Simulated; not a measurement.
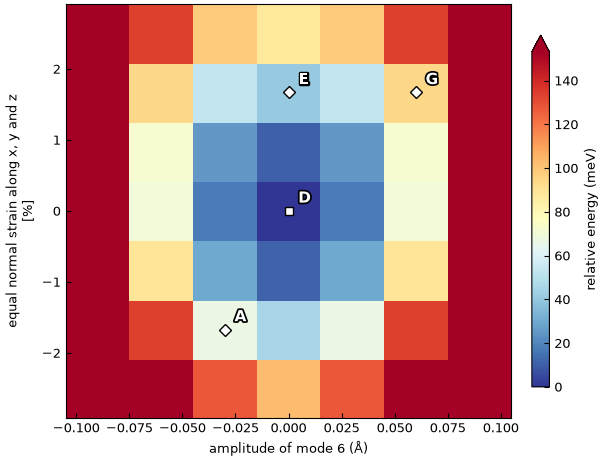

Co (P6_3/mmc, No. 194; 2 atoms in the cell). The energy is mapped over a normal mode and a strain (zone-centre modes of the 2-atom cell of this scan) (x along [1 0 0], y along [1 2 0], z along [0 0 1] of the conventional cell). Coordinates scanned: (1) amplitude of mode 6 (291 cm⁻¹), largest displacement in the unstrained cell; (2) equal normal strain along x, y and z. Nothing is relaxed (the pattern is fixed in fractional coordinates). Grid: 7 × 7 points; 28 points were computed and 21 follow by symmetry. Points are written as (first, second). All energies are given in meV per cell relative to the lowest grid point. The electronic state followed may not be the lowest one. Method: DFT LDA, scalar-relativistic, plane waves, PAW. Settings: cutoff 520 eV, k-mesh 21×21×12 in the order of the run's cell vectors, gaussian smearing 0.15 eV, spin-polarised.

In the figure: one coloured cell a grid point, one colour for all values above the top of the scale, lettered points.

> Is A the lowest point of the computed grid?

No. A lies 67 meV above the lowest grid point, which is at (0.00 Å, 0.00 %).

> Rank the lettered points by energy, lowest first.

D (0 meV), E (40 meV), A (67 meV), G (94 meV).

> What kind of point is each of A, D, E, G: minimum, saddle, maximum or slope?

A: on a slope; D: minimum; E: on a slope; G: on a slope. (In these two coordinates alone; a stationary point may lie a little off the grid point.)

PAW datasets: the set soft_1.

Run time: the run behind this (2 atoms in its input) took 23 min (wall time) on 2 threads of Arm Neoverse N1. Launch command: `dft run input.yaml --threads 2 --pin off --max-ram 4096MiB --backend cpu --events-out ev --progress --plain --runs-dir out`. The host was shared, so the time is rough. The program was a development build.
